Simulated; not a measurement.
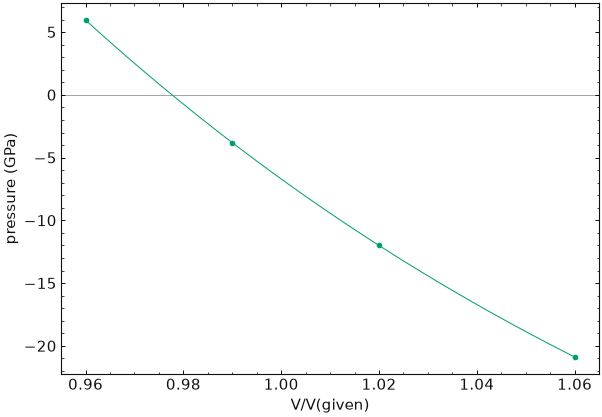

The plot gives the computed pressure against V/V(given) for ZrIr₃, space group Pm-3m (No. 221).

Starting cell:
```yaml
crystal:
  lattice:
    - [3.94000, 0.00000, 0.00000]
    - [0.00000, 3.94000, 0.00000]
    - [0.00000, 0.00000, 3.94000]
  atoms:
    - { symbol: Zr, position: [0.00000, 0.00000, 0.00000] }
    - { symbol: Ir, position: [0.00000, 0.50000, 0.50000] }
    - { symbol: Ir, position: [0.50000, 0.00000, 0.50000] }
    - { symbol: Ir, position: [0.50000, 0.50000, 0.00000] }
```

Method: periodic Kohn-Sham DFT of a crystal at fixed atoms, scaled to the stated factor times the given cell; pressure positive in compression. Level: LDA.

```json
{"setting": "method", "value": "all-electron PAW"}
{"setting": "relativity", "value": "scalar"}
{"setting": "k mesh", "value": "9×9×9"}
{"setting": "occupations", "value": "Fermi–Dirac"}
{"setting": "smearing width", "value": "0.03 eV"}
{"setting": "nucleus", "value": "Gaussian"}
```

V(given) is 15.29 Å³/atom.

From this curve and the settings, what does the calculation give for the largest field gradient Vzz at the same points?

The largest field gradient Vzz rises from −3.709 1e21 V/m² at V/V(given) 0.96 to −1.076 1e21 V/m² at 1.06.

```
V/V(given)  largest field gradient Vzz (1e21 V/m²)
      0.96                                  -3.709
      0.99                                  -2.820
      1.02                                  -2.020
      1.06                                  -1.076
```

Note: field gradient without spin-orbit coupling on heavy atoms; no gap: field gradients move with the k mesh; no spin-orbit coupling on heavy atoms.

Cost: 4 timed runs behind this (inputs of 4 atoms) took 27 to 29 s of wall time each, on one thread of Intel Xeon Platinum 8259CL (Skylake/Cascade Lake). Launch command: `dft run input.yaml --threads 1 --pin off --max-ram 4096MiB --backend cpu --events-out ev --progress --plain --runs-dir out`. The hosts were shared, and the program was a development build.
